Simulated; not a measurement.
ZrGeSe: several calculations on one system

**1. Relaxation**

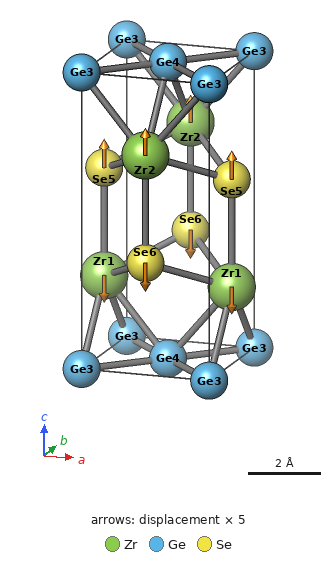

This is a relaxation of a crystal of ZrGeSe (set up in P4/nmm). The starting structure is drawn; orange arrows show the displacements (the part carried along by the change of the cell is left out), magnified 5 times.

Style: ball-and-stick. Shown: the cell of the calculation, slightly off an axis.

Case: volume × 1.10, shape and atoms relaxed.

Theory: DFT PBEsol, scalar-relativistic, plane waves, PAW. Settings: plane-wave cutoff 420 eV; k-point mesh 10 × 10 × 4; occupations gaussian; smearing width 0.1 eV; no spin polarisation; cell relaxed at fixed volume; force threshold 0.01 eV/Å; at most 30 steps.

### What did the optimiser do to the structure, and how much energy did it gain?

After 6 accepted moves (9 points after the start) the energy has fallen by 4.7 meV per atom. Largest force component: 0.085 eV/Å at the start, 0.00064 eV/Å at the end. The pressure goes from −9.00 to −5.34 GPa. The line search rejected the trial steps at points 5, 7 of the run, counted from 0. At 1 point the geometry stayed and the basis and grid were re-selected for the new cell (energy shift of 0.1 meV per atom at most each time). The largest moves relative to the cell, 0.17 Å, are those of Se5 and Se6. Se5 goes along +c. By element the largest moves are Se 0.17 Å, Zr 0.16 Å. Ge stays in place. The drawn cell changes at constant volume: a = b 3.787 → 3.681 Å (−2.8 %), c 8.590 → 9.094 Å (+5.9 %). Among the contacts that change: Zr1–Se5 3.118 → 3.630 Å, Ge3–Ge4 2.678 → 2.603 Å, Zr1–Ge3 2.929 → 2.872 Å, Zr1–Se6 2.860 → 2.808 Å. Bond angles that change, for instance: Zr1–Se6–Zr1 138.9° → 135.9°. The space group stays P4/nmm (No. 129). The run took 5.4 min on 1 thread of Arm Neoverse V1 (shared host), peak memory 0.59 GiB.

**2. Relaxation**

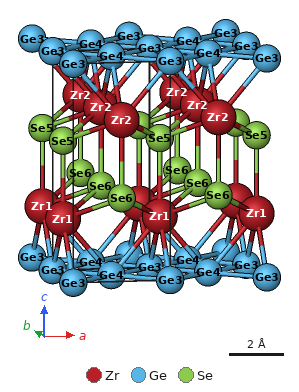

This is the input geometry for a relaxation of a crystal of ZrGeSe (set up in P4/nmm). Style: ball-and-stick. Shown: the cell of the calculation, repeated 2 × 2 × 1 with one cell outlined, slightly off an axis.

Method: DFT PBEsol, scalar-relativistic, plane waves, PAW.

Input file:
```yaml
crystal:
  lattice:
    - [3.706, 0.0, 0.0]
    - [0.0, 3.706, 0.0]
    - [0.0, 0.0, 8.271]
  atoms:
    - { symbol: Zr, position: [0.0, 0.5, 0.263] }
    - { symbol: Zr, position: [0.5, 0.0, 0.737] }
    - { symbol: Ge, position: [0.0, 0.0, 0.0] }
    - { symbol: Ge, position: [0.5, 0.5, 0.0] }
    - { symbol: Se, position: [0.0, 0.5, 0.62] }
    - { symbol: Se, position: [0.5, 0.0, 0.38] }
basis:
  ecutwfc: 420
kpoints:
  mp_grid: { grid: [10, 10, 4] }
hamiltonian:
  xc: pbesol
scf:
  occupations: { method: gaussian, width: 0.1 }
output:
  forces: true
  stress: true
  eigenvalues: true
  write_density: true
  write_potential: true
  elf: true
  volumetric_format: npy
relax:
  adjacent_minimum: "off"
  f_tol: 0.005
  max_steps: 80
  cell: { stress_tol: 0.05 }
```

Run as
```bash
dft run input.yaml --threads 1 --pin off --max-ram 2560MiB --backend cpu --events-out ev --progress --plain --runs-dir out
```

Q: Where does the relaxation end?

A: The energy falls by 1.6 meV per atom in 4 accepted moves (6 points after the start). Largest force component: 0.042 eV/Å at the start, 0.00015 eV/Å at the end. Pressure: −1.63 GPa at the start and 0.00 GPa at the end. The line search rejected the trial step at point 1 of the run, counted from 0. The SCF was repeated once at an unchanged geometry on a basis and grid sized afresh for the cell, which shifted the energy by less than 0.05 meV per atom at most. The atoms keep their places relative to the cell (all moves are under 0.005 Å). Cell: a = b 3.706 → 3.681 Å (−0.7 %), c 8.271 → 8.268 Å (0.0 %). Volume −1.4 %. Among the contacts that change: Ge3–Ge4 2.621 → 2.603 Å, Zr1–Se6 2.794 → 2.776 Å, Zr1–Ge3 2.858 → 2.849 Å. The space group stays P4/nmm (No. 129). Cost: 3.3 min on 1 thread of Arm Neoverse V1, on a shared host, peak memory 0.58 GiB.

Step by step:

```tsv
step	E − E(0), meV/atom	largest force component, eV/Å	pressure, GPa	volume, Å³/atom	note
0	0.00	0.0421	-1.63	18.933	
1	0.16	0.0451	1.96	18.364	rejected
2	-1.64	0.0111	-0.21	18.697	
3	-1.68	0.0026	0.02	18.664	
4	-1.68	0.0065	-0.01	18.669	
5	-1.68	0.0002	0.00	18.668	
6	-1.64	0.0001	0.00	18.668	same geometry, new basis
```

**3. A change**

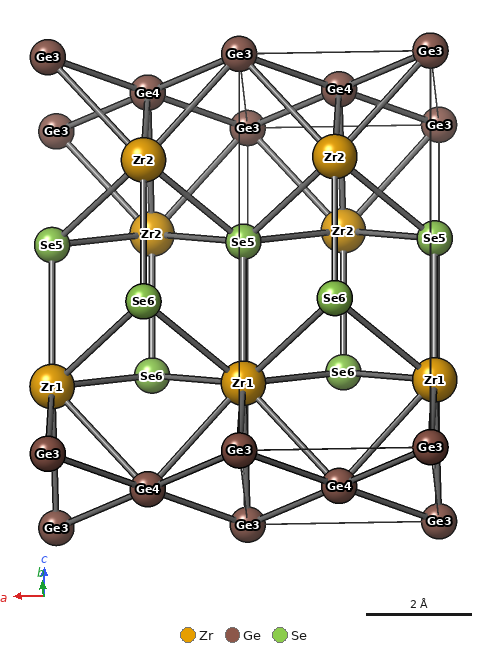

The starting point is crystalline ZrGeSe (set up in P4/nmm). Style: ball-and-stick. Shown: the cell of the calculation, repeated 2 × 1 × 1 with one cell outlined, from a free direction.

Level of theory: DFT PBEsol, scalar-relativistic, plane waves, PAW. Settings: plane-wave cutoff 420 eV; k-point mesh 10 × 10 × 4; occupations gaussian; smearing width 0.1 eV; no spin polarisation.

The variant: The volume is changed by −9.0 %. The cell's shape and the atoms are relaxed at that volume.

Input
```yaml
crystal:
  lattice:
    - [3.5696233782, 0.0, 0.0]
    - [0.0, 3.5696233782, 0.0]
    - [0.0, 0.0, 7.9991187896]
  atoms:
    - { symbol: Zr, position: [0.0, 0.5, 0.2645509079] }
    - { symbol: Zr, position: [0.5, 0.0, 0.7354490921] }
    - { symbol: Ge, position: [0.0, 0.0, 0.0] }
    - { symbol: Ge, position: [0.5, 0.5, 0.0] }
    - { symbol: Se, position: [0.0, 0.5, 0.618312767] }
    - { symbol: Se, position: [0.5, 0.0, 0.381687233] }
basis:
  ecutwfc: 420
kpoints:
  mp_grid: { grid: [10, 10, 4] }
hamiltonian:
  xc: pbesol
scf:
  occupations: { method: gaussian, width: 0.1 }
output:
  forces: true
  stress: true
  eigenvalues: true
relax:
  adjacent_minimum: "off"
  f_tol: 0.01
  max_steps: 30
  cell: { stress_tol: 0.1, fix: [volume] }
```

Launched with:
```bash
dft run input.yaml --threads 1 --pin off --max-ram 2560MiB --backend cpu --events-out ev --progress --plain --runs-dir out
```

Q: Predict the response.

A: Energy change: +65.8 meV per atom. Pressure: 0.0 GPa before, 13.7 GPa after. The volume changes by −9.0 %, with a = b 3.681 → 3.570 Å (−3.0 %), c 8.268 → 7.996 Å (−3.3 %). The largest moves relative to the cell, 0.018 Å, are those of Se5 and Se6. Se5 goes along −c. Largest moves by element: Se 0.018 Å, Zr 0.016 Å. Ge stays in place. Some distances before and after: Se–Zr 2.951 → 2.819 Å, Se–Zr 2.776 → 2.693 Å, Ge–Zr 2.849 → 2.771 Å, Ge–Ge 2.603 → 2.525 Å. The space group stays P4/nmm (No. 129).

The changed structure in the same view:

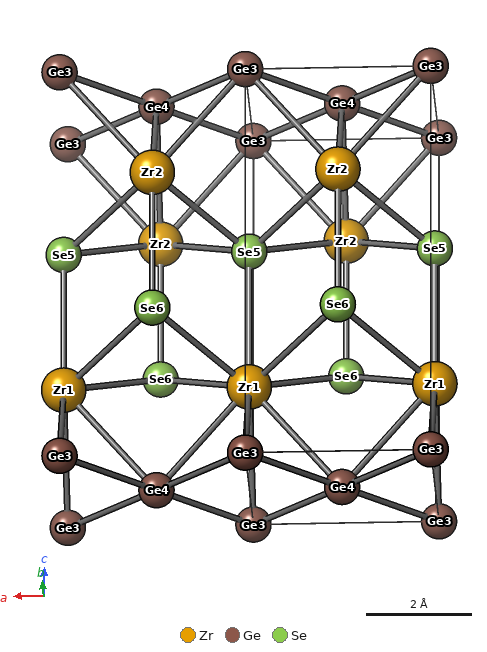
